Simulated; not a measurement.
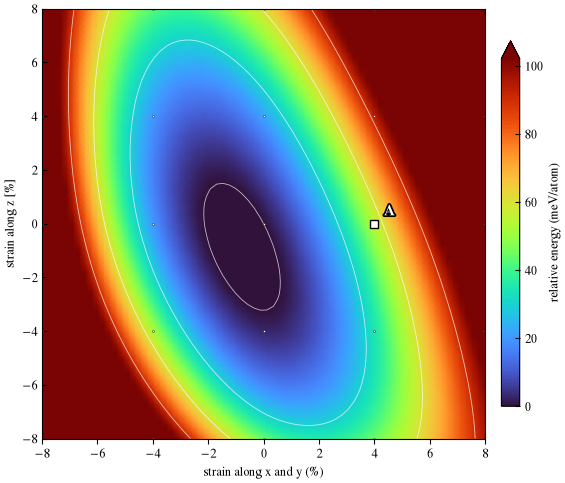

Ag (P6_3/mmc, No. 194; 2 atoms in the cell). 
- The cell is strained homogeneously, by one strain along x and y and another along z, with fractional coordinates fixed (x along [1 0 0], z along [0 0 1] of the conventional cell).
- First axis: strain along x and y. Second axis: strain along z.
- The scan uses a 5 × 5 grid.
- Points are written as (first, second).
- Energies: meV/atom, counted from the lowest grid point.
- The reference cell is the one listed in the database, not relaxed at this level.
- Theory: DFT r2SCAN, scalar-relativistic, plane waves, PAW. Settings: cutoff 500 eV, k-mesh 18×18×10 in the order of the run's cell vectors, gaussian smearing 0.15 eV, no spin polarisation.

Drawn: a smooth colour map with a few white contour lines, dots at the grid points, one colour for all values above the top of the scale, the point A. Between grid points the surface is interpolated.

Q: Is A at rest? If not, where is it pushed?

A: A, at (4 %, 0 %), is not a stationary point. The computed force is 20 meV/atom for each 1 % towards smaller values of strain along x and y and 7.7 meV/atom for each 1 % towards smaller values of strain along z.
